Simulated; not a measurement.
System: WSeS, space group P3m1 (No. 156).

Starting cell:
```xyz
6
Lattice="3.2478 0.0000 0.0000 -1.6239 2.8127 0.0000 0.0000 0.0000 22.7734" Properties=species:S:1:pos:R:3 pbc="T T T"
W     0.0000    1.8751   10.2781
W     0.0000    0.0000    3.4285
Se    0.0000    0.0000    8.5902
Se    0.0000    0.0000   11.9647
S     0.0000    1.8751    4.9669
S     0.0000    1.8751    1.8912
```

How it was computed, with an electronic-structure code: Born effective charges by linear response at the zone centre, in units of the proton charge, Cartesian axes of the given cell; plane-wave DFT, no spin polarisation. Level: PBEsol.

- k mesh: 8×8×2
- occupations: fixed
- potentials: built-in PAW
- wave cutoff: 420 eV
- density cutoff: 1680 eV
- program settings: xc grid level 2, xc grid task field_response

Describe the result: the mean Born effective charge of each atom. The cases: W 1; W 2; Se 1; Se 2; S 1; S 2.

The largest in size is that of W 1, −0.94 e, and the charges add up to 0.00 e. W 1 is the most anisotropic: its diagonal components run from −1.33 to −0.18 e. The Born charge xx, in e, is −1.328 for W 1, −0.543 for W 2, 0.667 for Se 1, 0.660 for Se 2, 0.271 for S 1 and 0.273 for S 2. The Born charge zz, in e, is −0.178 for W 1, −0.131 for W 2, 0.087 for Se 1, 0.086 for Se 2, 0.080 for S 1 and 0.056 for S 2.

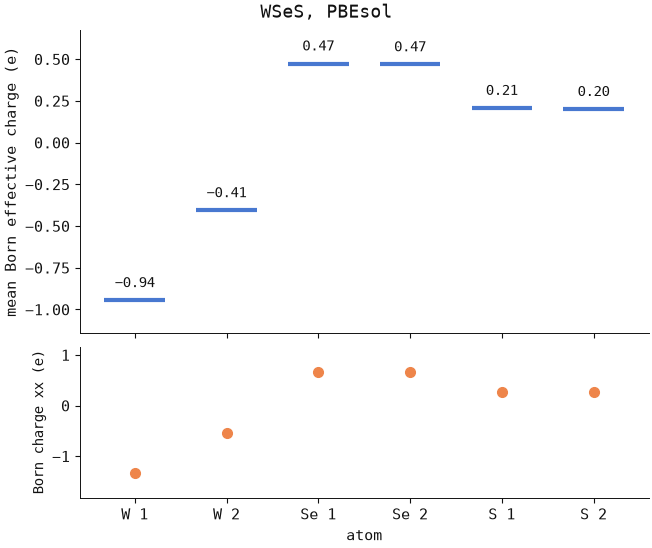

Caveats: spin-orbit coupling left out, heavy elements.
